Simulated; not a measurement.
**Ga7P8 (cell with a defect): density, localisation and related maps**

```cif
data_structure
_symmetry_space_group_name_H-M 'P 1'
_symmetry_Int_Tables_number 1
_cell_length_a 6.3938
_cell_length_b 7.7622
_cell_length_c 7.7622
_cell_angle_alpha 120.000
_cell_angle_beta 90.000
_cell_angle_gamma 90.000
_cell_volume 333.63
loop_
_atom_site_label
_atom_site_type_symbol
_atom_site_fract_x
_atom_site_fract_y
_atom_site_fract_z
_atom_site_occupancy
Ga1 Ga 0.49801 0.66670 0.33341 1
Ga2 Ga 0.49801 0.16659 0.83330 1
Ga3 Ga 0.49801 0.66670 0.83330 1
Ga4 Ga 0.99947 0.32967 0.17033 1
Ga5 Ga 0.99947 0.84066 0.17033 1
Ga6 Ga 0.99947 0.32967 0.65934 1
Ga7 Ga 0.00176 0.83333 0.66667 1
P1 P 0.14432 0.16667 0.33333 1
P2 P 0.12346 0.66625 0.33251 1
P3 P 0.12346 0.16749 0.83375 1
P4 P 0.12346 0.66625 0.83375 1
P5 P 0.62458 0.33050 0.16950 1
P6 P 0.62458 0.83900 0.16950 1
P7 P 0.62458 0.33050 0.66100 1
P8 P 0.62530 0.83333 0.66667 1
```

The SCF solution may not be the lowest one; spin-polarised.

Computed with DFT PBE, scalar-relativistic, plane waves, PAW.

The density is the valence pseudo-density of a PAW calculation; it isn't the true density close to the nuclei.

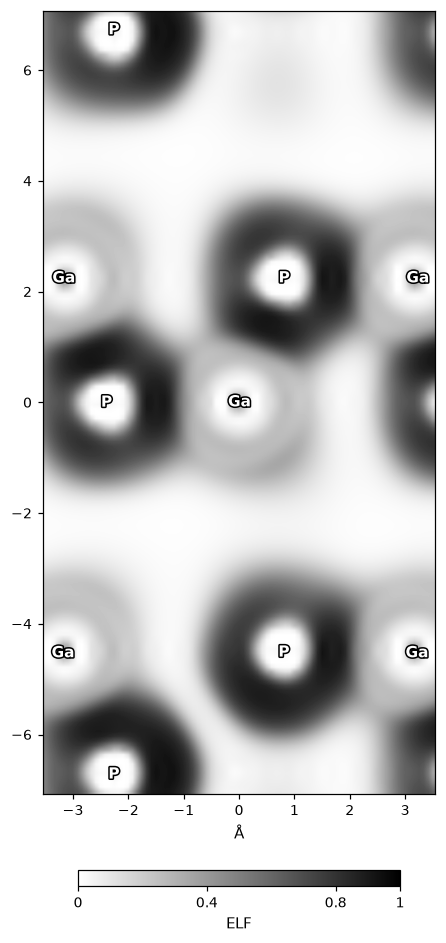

Figure 1. Electron localisation function on the (011) plane of the calculation cell.

Q: Read the bonding off the picture.

A: The plane passes through Ga and P nuclei. Ga–P (2.39 Å): the ELF peaks at about 0.90 in the valence shell of P, 0.7 Å from its nucleus, and is about 0.75 at the midpoint. The ELF also peaks beside P, away from the bonds: lone-pair regions.

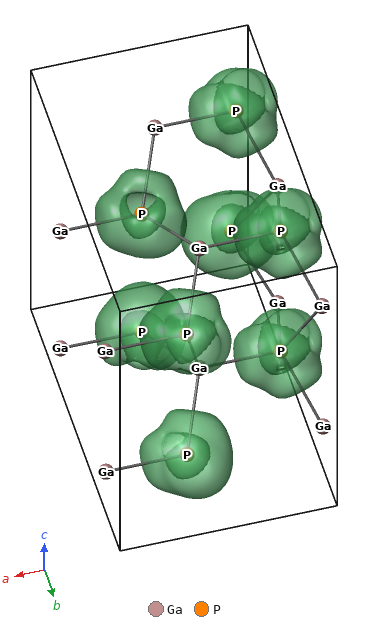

Figure 2. Isosurface of the ELF at 0.7 (green), seen at an oblique angle. Core shells and regions of very low density are left out. Sticks mark near contacts.

Q: Identify the bonds, lone pairs and shells in this picture.

A: The ELF exceeds this value in eight regions on P in which the atom's valence shell and bonds are merged, counted in one cell of 15 atoms. Any copies at cell faces, edges or corners count once. Along the contacts the grid gives the following. Ga–P (2.38 Å): the ELF peaks at about 0.90 in the valence shell of P, 0.9 Å from its nucleus, and is about 0.75 at the midpoint.

Timing: the PBE relaxation behind this (15 atoms in its input) took 73 s of wall time on 4 threads of Arm Neoverse V2, with a peak memory of 1.2 GiB. Command: `dft run input.yaml --threads 4 --pin off --max-ram 10240MiB --backend cpu --events-out ev --progress --plain --runs-dir out`. The host was shared with other jobs. The program was a development build.
